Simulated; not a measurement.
Consider Ca.

Input file:

```
crystal:
  lattice:
    - [3.98, 0.0, 0.0]
    - [-1.99, 3.4467811071, 0.0]
    - [0.0, 0.0, 6.52]
  atoms:
    - { symbol: Ca, position: [0.3333333333, 0.6666666667, 0.25] }
    - { symbol: Ca, position: [0.6666666667, 0.3333333333, 0.75] }
basis:
  ecutwfc: 420
kpoints:
  mp_grid: { grid: [12, 12, 6] }
hamiltonian:
  xc: pbe
scf:
  occupations: { method: gaussian, width: 0.1 }
output:
  forces: true
  stress: true
  eigenvalues: true
  write_density: true
  write_potential: true
  elf: true
  volumetric_format: npy
relax:
  adjacent_minimum: "off"
  f_tol: 0.02
  max_steps: 70
  cell: { stress_tol: 0.1 }
```

Run with:

```sh
dft run input.yaml --threads 2 --pin off --max-ram 5120MiB --backend cpu --events-out ev --progress --plain --runs-dir out
```

Below, planes, directions and counts refer to the conventional cell (a = 3.90 Å, b = 3.90 Å, c = 6.42 Å, α = 90.00°, β = 90.00°, γ = 120.00°).

The fields are those of the relaxed geometry.

Space group P6₃/mmc.

Method: DFT PBE, scalar-relativistic, plane waves, PAW.

What will maps of the valence pseudo-density and electron localisation function show?

Ca–Ca (3.90 Å): the density is about 0.05 e/Å³ at the midpoint; the ELF is about 0.35 at the midpoint (no shared electron pair shows on this line).

Metal or insulator at this level of theory?

It has no gap at the Fermi level at this level of theory.

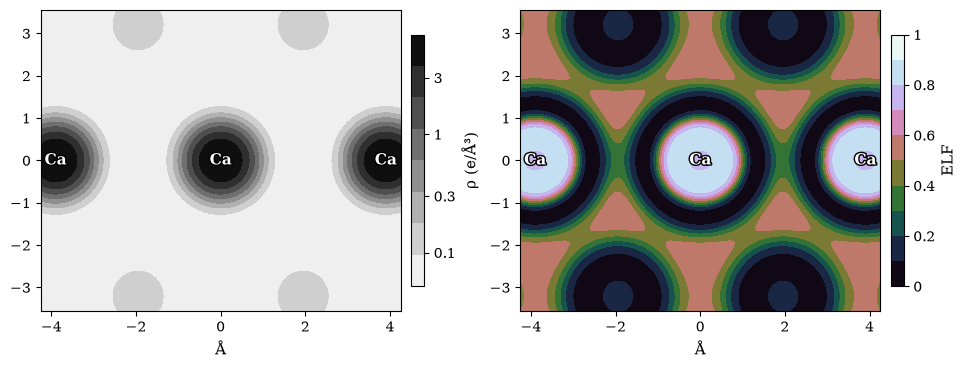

Computed valence pseudo-density and electron localisation function on the (010) plane of the conventional cell, in this order. 

In a PAW calculation such maps are meaningful between the atoms, not at the nuclei.

Timing: the PBE cell relaxation behind this (2 atoms in its input) needed 8 s on 2 threads of Arm Neoverse V2, with a peak memory of 0.38 GiB. The host was shared, and the program was a development build.
